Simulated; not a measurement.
Input

```
crystal:
  lattice:
    - [3.1414322221, 0.0, 0.0]
    - [-1.570716111, 2.7205601086, 0.0]
    - [0.0, 0.0, 43.2758314468]
  atoms:
    - { symbol: S, position: [0.3333333333, 0.6666666667, 0.1733068955] }
    - { symbol: Mo, position: [0.6666666667, 0.3333333333, 0.2093338485] }
    - { symbol: S, position: [0.3333333333, 0.6666666667, 0.2453608015] }
    - { symbol: S, position: [0.6666666667, 0.3333333333, 0.3186399713] }
    - { symbol: Mo, position: [0.3333333333, 0.6666666667, 0.3546669243] }
    - { symbol: S, position: [0.6666666667, 0.3333333333, 0.3906938773] }
    - { symbol: S, position: [0.3333333333, 0.6666666667, 0.463973047] }
    - { symbol: Mo, position: [0.6666666667, 0.3333333333, 0.5] }
    - { symbol: S, position: [0.3333333333, 0.6666666667, 0.536026953] }
    - { symbol: S, position: [0.6666666667, 0.3333333333, 0.6093061227] }
    - { symbol: Mo, position: [0.3333333333, 0.6666666667, 0.6453330757] }
    - { symbol: S, position: [0.6666666667, 0.3333333333, 0.6813600287] }
    - { symbol: S, position: [0.3333333333, 0.6666666667, 0.7546391985] }
    - { symbol: Mo, position: [0.6666666667, 0.3333333333, 0.7906661515] }
    - { symbol: S, position: [0.3333333333, 0.6666666667, 0.8266931045] }
basis:
  ecutwfc: 420
kpoints:
  mp_grid: { grid: [9, 9, 1] }
hamiltonian:
  xc: pbesol
scf:
  occupations: { method: gaussian, width: 0.05 }
output:
  forces: true
  stress: true
  eigenvalues: true
  write_density: true
  write_potential: true
  elf: true
  volumetric_format: npy
efield:
  axis: 3
  dipole_correction: true
  ramp_width: 0.04
```

Run with:

```sh
dft run input.yaml --threads 2 --pin off --max-ram 5120MiB --backend cpu --events-out ev --progress --plain --runs-dir out
```

Computed without spin polarisation.

Level of theory: DFT PBEsol, scalar-relativistic, plane waves, PAW.

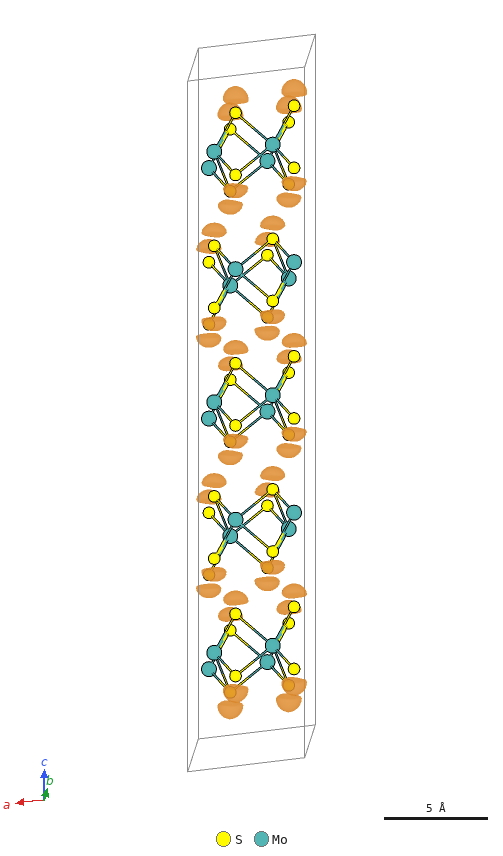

MoS$_{2}$ (slab). Isosurface of the ELF at 0.9 (orange), seen at an oblique angle. Core shells and regions of very low density are left out. Sticks mark near contacts.

Core electrons are frozen (PAW), and the valence fields are smoothed inside the atomic spheres.

Q: Where are the electrons localised?

A: At this value the surface marks out ten lobes on S, pointing away from the bonds (lone pairs), counted in one cell of 15 atoms. Counts are for one cell; the picture repeats the cell along the surface. Profiles from the grid: Mo–S (2.39 Å): the ELF peaks at about 0.85 in the valence shell of S, 0.8 Å from its nucleus, and is about 0.45 at the midpoint.

Run time: the PBEsol single point behind this (15 atoms in its input) took 30 s of wall time on 2 threads of AMD EPYC 7R43 (Zen 3), with a peak memory of 0.83 GiB. The host was shared, and the program was a development build.
